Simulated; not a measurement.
Cd4TeSe3 (space group Pmm2, No. 25): the input geometry of an electronic-structure calculation (not necessarily at equilibrium).

```xyz
8
Lattice="4.4694 0.0000 0.0000 0.0000 8.9615 0.0000 0.0000 0.0000 6.2681" Properties=species:S:1:pos:R:3 pbc="T T T"
Cd    0.0000    2.1357    0.0516
Cd    2.2347    0.0000    3.1620
Cd    0.0000    6.8258    0.0516
Cd    2.2347    4.4807    2.9956
Te    0.0000    4.4807    4.7193
Se    2.2347    2.1792    1.5676
Se    0.0000    0.0000    4.6891
Se    2.2347    6.7822    1.5676
```

Describe how the polyhedra about Cd are linked (bonds: Cd–Se below 3 Å and Cd–Te below 3.2 Å).

Cd(1c): CdSe4 tetrahedron, sharing corners with twelve neighbours; Cd(1d): CdTe2Se2 tetrahedron, sharing corners with twelve neighbours; Cd(2g): CdTeSe3 tetrahedron, sharing corners with twelve neighbours.

They form a three-dimensional framework of corner-sharing tetrahedra.

Centre to centre across a shared corner: 4.27 to 4.69 Å.

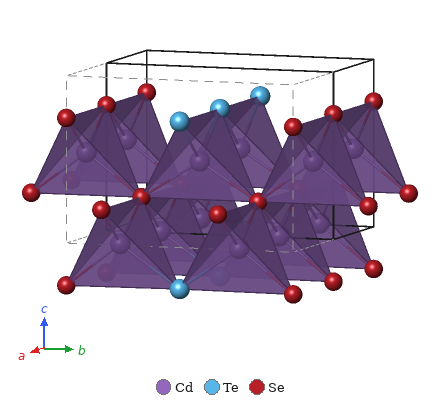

Polyhedra are drawn about Cd (bonds: Cd–Se below 3 Å and Cd–Te below 3.2 Å); other atoms are plain spheres.

Time and hardware: the PBE single point behind this (16 atoms in its input) took 10 s on 4 threads of Arm Neoverse V2. Command: `dft run input.yaml --threads 4 --pin off --max-ram 5120MiB --backend cpu --events-out ev --progress --plain --runs-dir out`. The host was shared with other jobs. The program was a development build.
